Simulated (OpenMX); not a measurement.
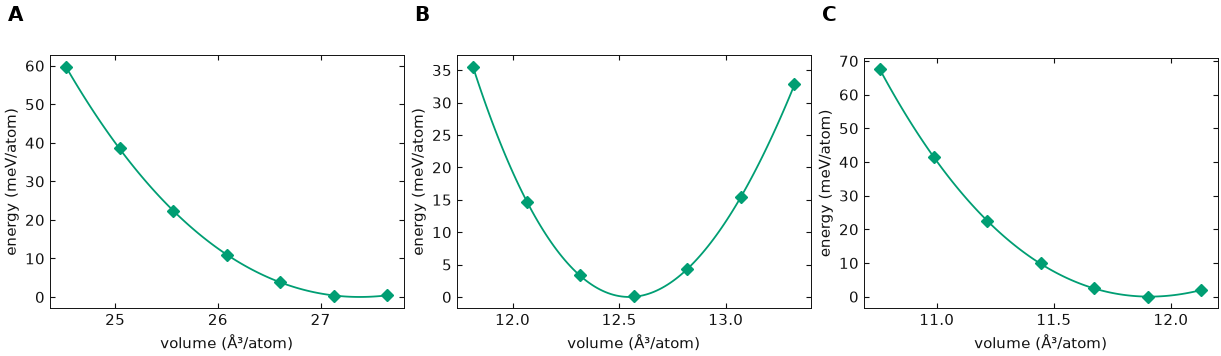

Each panel shows the energy against volume for one of these solids: GaN, F-43m (No. 216); HfC, Fm-3m (No. 225); PbS, Fm-3m (No. 225).

Calculation (OpenMX 3.8.5): DFT in numerical atomic orbitals with pseudopotentials, no spin polarisation; energies at scaled volumes of the given cell, shape and fractions fixed, counted from the fit's minimum, third-order Birch-Murnaghan fit. Level: PBE.

> Which panel belongs to which solid?

A is PbS (energy from 0.39 meV/atom to 59.75 meV/atom, V0 27.38 Å³/atom, B0 52.8 GPa); B is HfC (energy from 0.09 meV/atom to 35.54 meV/atom, V0 12.55 Å³/atom, B0 241 GPa); C is GaN (energy from −0.13 meV/atom to 67.46 meV/atom, V0 11.91 Å³/atom, B0 159 GPa).

For GaN, limits of the calculation: few d functions beyond semicore.

For PbS, limits of the calculation: few d functions beyond semicore; spin-orbit coupling left out, heavy elements.

Run times: 21 of the runs behind this (PBE single point; inputs of 2 atoms) took 84 s to 4.3 min of wall time each (median 2.6 min), on one thread of various AMD EPYC, Arm Neoverse and Intel Xeon processors. The hosts were shared, so the times are rough.
